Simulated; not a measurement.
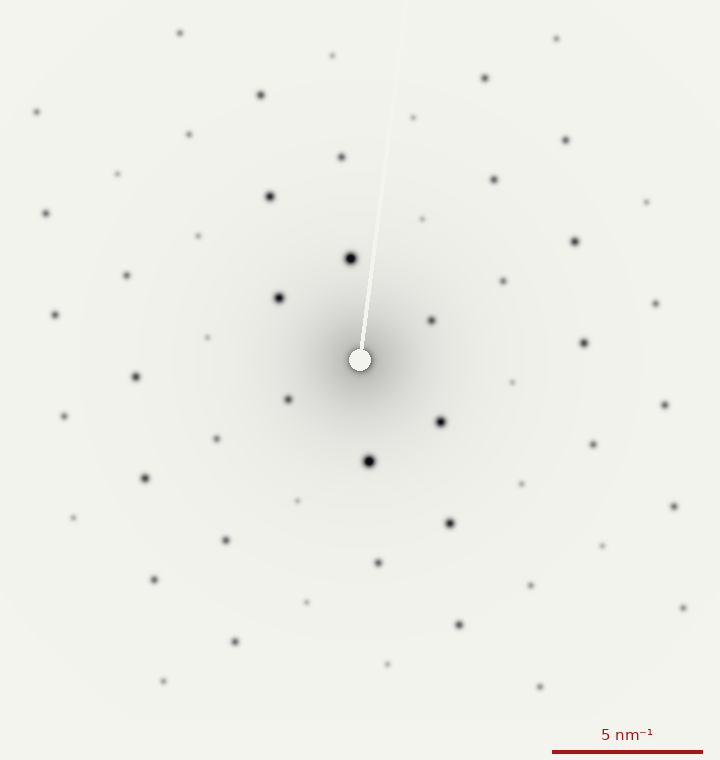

Simulated selected-area electron diffraction pattern (100 kV, kinematic approximation, thin crystal, B = 0.5 Å² for all atoms).

It belongs to SrAlSiH, space group P3m1 (No. 156), a = 4.23 Å, c = 4.94 Å (hexagonal axes). Structure: the end point of a relaxation with DFT PBE, scalar-relativistic, plane waves, PAW.

Measure the pattern against the scale bar and name the zone.

Answer. The spots form a centred rectangular net whose two shortest vectors correspond to d = 3.67 Å and 2.94 Å, 66.3° apart. They index as 0 1 0 and 1 0 -1, so the zone axis is ±[101] (or an equivalent direction of <101>).

Timing: the PBE cell relaxation behind this (4 atoms in its input) took 22 s of wall time on one thread of Arm Neoverse V2, with a peak memory of 0.36 GiB. The host was shared, and the program was a development build.
